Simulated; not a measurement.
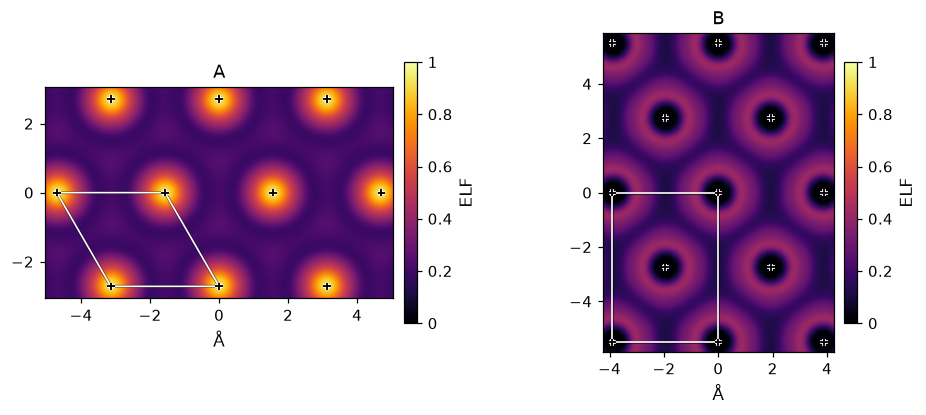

The ELF of 2 systems, each on a plane through atoms (crosses mark nuclei in the plane).

Method: DFT PBE+D3(BJ), scalar-relativistic, plane waves, PAW.

System 1: Cd, the (001) plane of the conventional cell. Space group P6₃/mmc; a cell that goes back to a database of computed crystals (as listed there, or changed since), not necessarily the ambient phase.

System 2: Tl, the (101) plane of the conventional cell. Space group Im-3m; computed without spin polarisation.

```
Tl
1.0
     3.89516    0.00000    0.00000
     0.00000    3.89516    0.00000
     0.00000    0.00000    3.89516
Tl
2
Direct
  0.00000 0.00000 0.00000
  0.50000 0.50000 0.50000
```

### Match each panel to its system.

Panel A is system 1, Cd: the plane holds Cd. Cd–Cd (3.14 Å): the ELF is about 0.20 at the midpoint; no localised pair shows between them. Panel B is system 2, Tl: the plane holds Tl. Tl–Tl (3.37 Å): the ELF is about 0.15 at the midpoint (no localised pair shows between them).

Time and hardware: of two timed runs behind this (PBE+D3(BJ) cell relaxation), the shorter needed 8.6 s of wall time and the longer 33 s, on one thread of Arm Neoverse V1 or Arm Neoverse V2. The hosts were shared, and the program was a development build.
